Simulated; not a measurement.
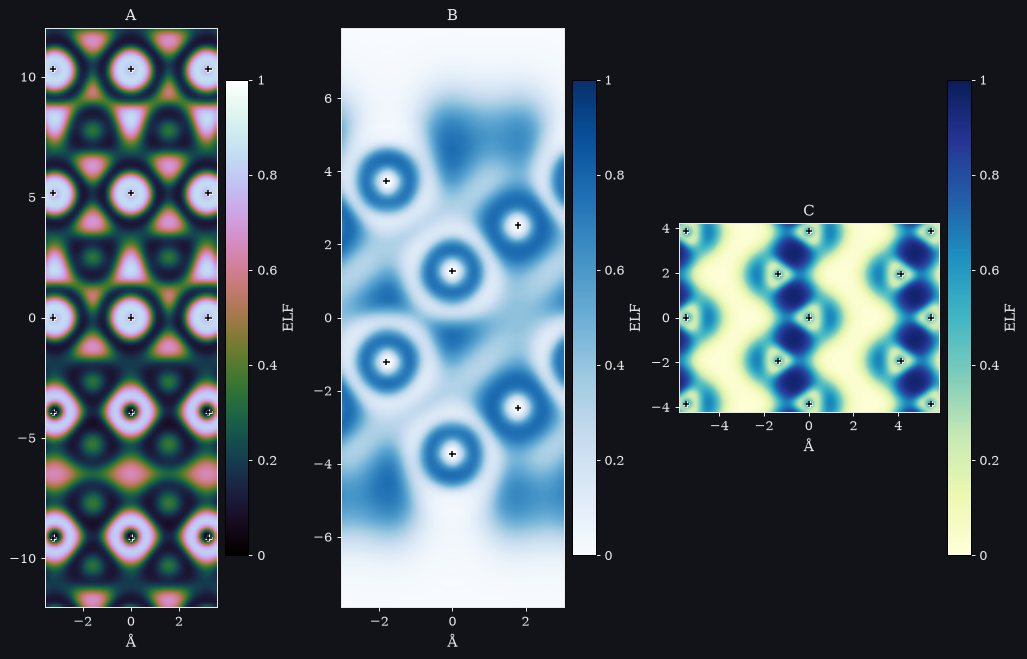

The ELF of 3 systems, each on a plane through atoms (crosses mark nuclei in the plane).

These are results of DFT PBE, scalar-relativistic, plane waves, PAW, not measurements.

System 1: Ta2C (slab), the (110) plane of the calculation cell, a cut from vacuum to vacuum. Relaxed with some atoms held in place (force components of up to 0.7 eV/Å remain on those).

```yaml
crystal:
  lattice:
    - [3.12226, 0.00000, 0.00000]
    - [-1.56113, 2.70396, 0.00000]
    - [0.00000, 0.00000, 24.46835]
  atoms:
    - { symbol: Ta, position: [0.66667, 0.33333, 0.34739] }
    - { symbol: C, position: [0.00000, 0.00000, 0.39862] }
    - { symbol: Ta, position: [0.33333, 0.66667, 0.44986] }
    - { symbol: Ta, position: [0.66667, 0.33333, 0.55197] }
    - { symbol: C, position: [0.00000, 0.00000, 0.60281] }
    - { symbol: Ta, position: [0.33333, 0.66667, 0.65236] }
```

System 2: Hf3N2, the (100) plane of the conventional cell. Space group R-3m; a structure from a database of computed crystals, not necessarily the ambient phase.

```cif
data_structure
_symmetry_space_group_name_H-M 'P 1'
_symmetry_Int_Tables_number 1
_cell_length_a 3.2255
_cell_length_b 3.2255
_cell_length_c 23.3869
_cell_angle_alpha 90.000
_cell_angle_beta 90.000
_cell_angle_gamma 120.000
_cell_volume 210.72
loop_
_atom_site_label
_atom_site_type_symbol
_atom_site_fract_x
_atom_site_fract_y
_atom_site_fract_z
_atom_site_occupancy
Hf1 Hf 0.66667 0.33333 0.11262 1
Hf2 Hf 0.33333 0.66667 0.44595 1
Hf3 Hf 0.00000 0.00000 0.77929 1
Hf4 Hf 0.00000 0.00000 0.22071 1
Hf5 Hf 0.66667 0.33333 0.55405 1
Hf6 Hf 0.33333 0.66667 0.88738 1
Hf7 Hf 0.00000 0.00000 0.00000 1
Hf8 Hf 0.66667 0.33333 0.33333 1
Hf9 Hf 0.33333 0.66667 0.66667 1
N1 N 0.33333 0.66667 0.27816 1
N2 N 0.00000 0.00000 0.61149 1
N3 N 0.66667 0.33333 0.94483 1
N4 N 0.33333 0.66667 0.05517 1
N5 N 0.00000 0.00000 0.38851 1
N6 N 0.66667 0.33333 0.72184 1
```

System 3: Si, the (110) plane of the conventional cell. Space group Fd-3m.

```xyz
8
Lattice="5.4698 0.0000 0.0000 0.0000 5.4698 0.0000 0.0000 0.0000 5.4698" Properties=species:S:1:pos:R:3 pbc="T T T"
Si    0.0000    0.0000    0.0000
Si    2.7349    2.7349    0.0000
Si    2.7349    0.0000    2.7349
Si    0.0000    2.7349    2.7349
Si    1.3674    1.3674    1.3674
Si    4.1023    4.1023    1.3674
Si    4.1023    1.3674    4.1023
Si    1.3674    4.1023    4.1023
```

### Which map belongs to which system?

Panel A is system 2, Hf3N2: the plane holds Hf and N. Hf–Hf (3.23 Å): the ELF is about 0.20 at the midpoint (no shared electron pair shows on this line). Panel B is system 1, Ta2C: the plane holds Ta and C. Ta–C (2.20 Å): the ELF peaks at about 0.75 in the valence shell of C, 0.7 Å from its nucleus, and is about 0.25 at the midpoint. Panel C is system 3, Si: the plane holds Si. Si–Si (2.37 Å): the ELF peaks at about 0.95 between the atoms (localised, covalent bonding).

Wall times: PBE relaxation (6 atoms), 23 s on one thread; PBE cell relaxation (2 runs, 2 to 5 atoms), 8.6 s to 2.3 min each on 1 to 2 threads. They ran on various AMD EPYC, Arm Neoverse and Intel Xeon processors. Launch command of the longest: `dft run input.yaml --threads 2 --pin off --max-ram 5120MiB --backend cpu --events-out ev --progress --plain --runs-dir out`. This isn't a like-for-like benchmark. The hosts were shared with other jobs. The program was a development build.
